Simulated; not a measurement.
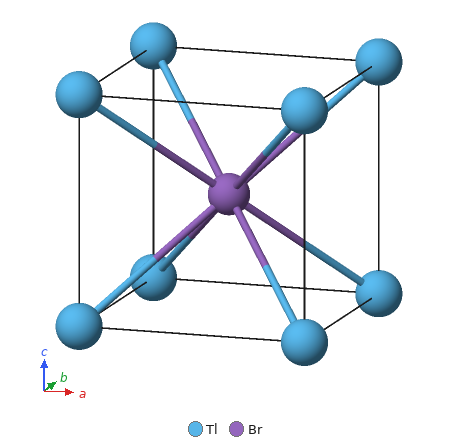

An orthographic ball-and-stick view of the structure, slightly off an axis. The frame is the conventional unit cell; atoms at its boundary are shown with their periodic copies.

The bonds drawn are Br–Tl up to 3.44 Å (cut-off distances).

### What is the formula unit?

TlBr. The cell holds 1 Tl, 1 Br, counting shared atoms by their share.

### Which Bravais lattice does it have?

Primitive cubic.

### Which space group does it belong to?

Pm-3m (No. 221), with Tl on 1a and Br on 1b.

### Which prototype does it follow?

Caesium chloride (CsCl, B2) type.

Origin of the cell: a structure as deposited in the Crystallography Open Database. Earlier steps of the study may have refined or changed the cell and positions. A calculation with the program used it as input.

At this level of theory the cell isn't at rest (compressed, at 7 GPa), so its distances can differ from those at equilibrium, the more so the softer the solid.

Run time: the run behind this (2 atoms in its input) took 21 s of wall time on 2 threads (processor not recorded). Command: `dft run input.yaml --threads 2 --pin off --max-ram 2211MiB --backend cpu --events-out ev --progress --plain --runs-dir out`. The program was a development build.
